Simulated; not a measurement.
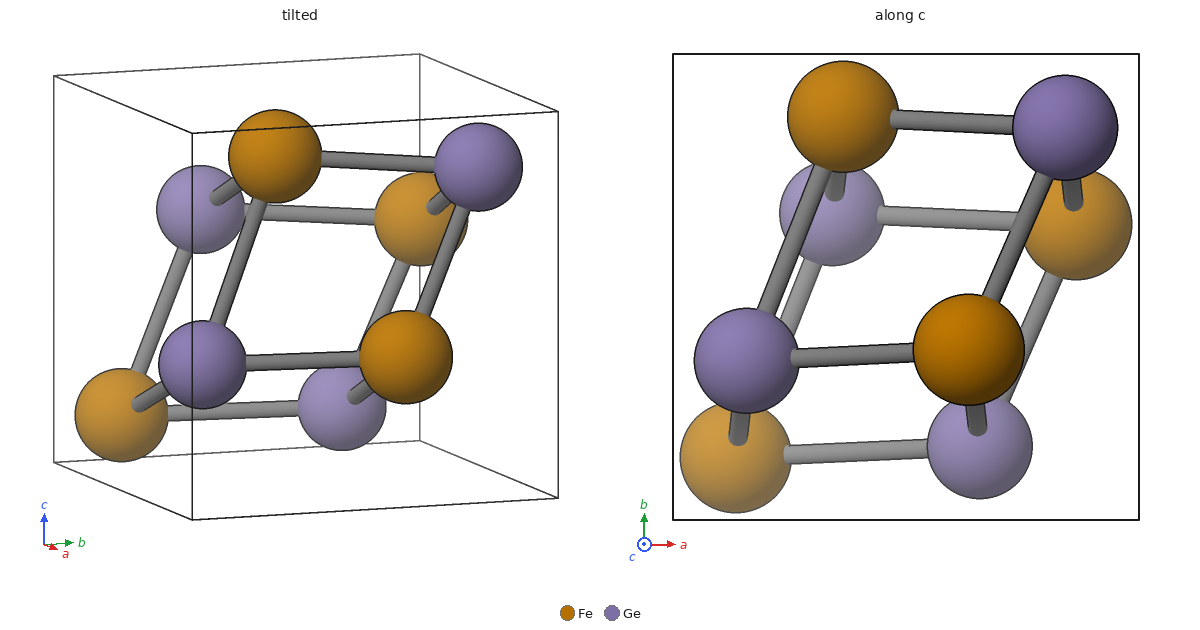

Crystal structure, ball-and-stick style, seen slightly off an axis and along the c axis. The outline marks the conventional unit cell. Cell: a = 4.66 Å, b = 4.66 Å, c = 4.66 Å, α = 90.00°, β = 90.00°, γ = 90.00°.

The structure was taken from a structure as deposited in the Crystallography Open Database. Earlier steps of the study may have refined or changed the cell and positions. It went into a calculation with the program.

What structure is drawn here?

Answer. The solid is FeGe. The symmetry is that of P2_13 (No. 198), on a primitive cubic lattice. In the cell are 4 Fe, 4 Ge, which makes 4 formula units. Each Fe atom is coordinated by seven Ge at about 2.4 to 2.6 Å. The coordination shell of Ge holds seven Fe at about 2.4 to 2.6 Å. Some metal-metal contacts may not be counted. The bonds build a three-dimensional framework.

Level of theory and settings: DFT PBE, scalar-relativistic, plane waves, PAW, a plane-wave cutoff of 420 eV, an 8×8×8 grid in reciprocal space, Gaussian smearing of 0.1 eV, collinear spins.

Which atoms carry magnetic moments in this run, and how do they order?

Answer. The state reached is ferromagnetic. Sizes: Fe 1.2 μB; net moment 4.2 μB in the run's cell of 8 atoms.

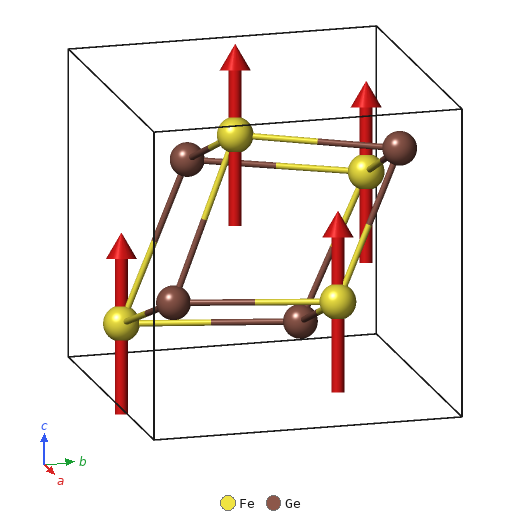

Site moments above 0.25 μB as arrows, small induced ones on non-metal atoms left out (red along the largest or up, blue against, purple across). The run's cell of 8 atoms is drawn.

Is the electronic structure metallic or gapped?

Answer. No gap: in this calculation bands cross the Fermi level.

State the Bader charges by element.

Answer. Fe +0.05 e; Ge -0.05 e.

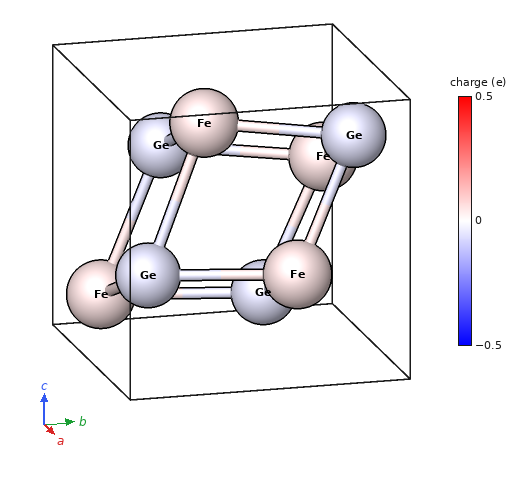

The atoms coloured by those charges. The run's cell of 8 atoms is drawn.

Is the structure in equilibrium?

Answer. Yes. All forces vanish to within 0.01 eV/Å. The pressure is 0.0 GPa, close to zero.

Time and hardware: the run behind this (8 atoms in its input, 3 SCF iterations) took 6.9 min (wall time) on 2 threads of Intel Xeon at 2.5 GHz (Skylake/Cascade Lake), with a peak memory of 1.1 GiB. Launch command: `dft run input.yaml --threads 2 --pin off --max-ram 5120MiB --backend cpu --events-out ev --progress --plain --runs-dir out`. The host was shared with other jobs. The program was a development build.
